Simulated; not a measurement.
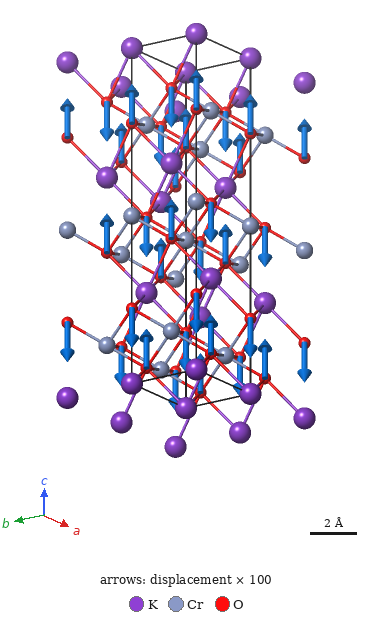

This is a relaxation of a crystal of KCrO2 (set up in R-3m). The starting structure is drawn; blue arrows show the displacements (the part carried along by the change of the cell is left out), 100 times their true length.

Style: ball-and-stick. Shown: the conventional cell (3 times the calculation's cell), repeated 2 × 2 × 1 with one cell outlined, from a free direction. Lengths and directions refer to the drawn axes.

Case: ferromagnetic.

Theory: DFT PBE, scalar-relativistic, plane waves, PAW. Set-up: plane-wave cutoff 420 eV; k-point mesh 12 × 12 × 12; occupations gaussian; smearing width 0.02 eV; collinear spin; cell and atoms relaxed; force threshold 0.01 eV/Å; at most 60 steps.

Atoms of which element are displaced furthest, and by how much?

Oxygen: up to 0.021 Å, against 0.000 Å for potassium.

Describe the change and its energy.

The largest moves relative to the cell, 0.021 Å, are those of O atoms. K and Cr stay in place. The volume changes by +3.2 %, with a = b 3.044 → 3.096 Å (+1.7 %), c 17.892 → 17.856 Å (−0.2 %). Some distances before and after: K–K 3.044 → 3.096 Å, K–O 2.628 → 2.661 Å, Cr–O 2.036 → 2.050 Å. The space group stays R-3m (No. 166). Over 5 accepted moves (7 points after the start) the energy falls by 7.0 meV per atom. The largest force component goes from 0.15 to 0.00017 eV/Å. The pressure goes from 3.71 to 0.02 GPa. At 2 points the geometry stayed and the basis and grid were re-selected for the new cell (energy shift of 1.5 meV per atom at most each time).

Run time: the PBE cell relaxation behind this (4 atoms in its input) took 3 min of wall time on one thread of Arm Neoverse V2, with a peak memory of 0.59 GiB. Command: `dft run input.yaml --threads 1 --pin off --max-ram 2560MiB --backend cpu --events-out ev --progress --plain --runs-dir out`. The host was shared, and the program was a development build.
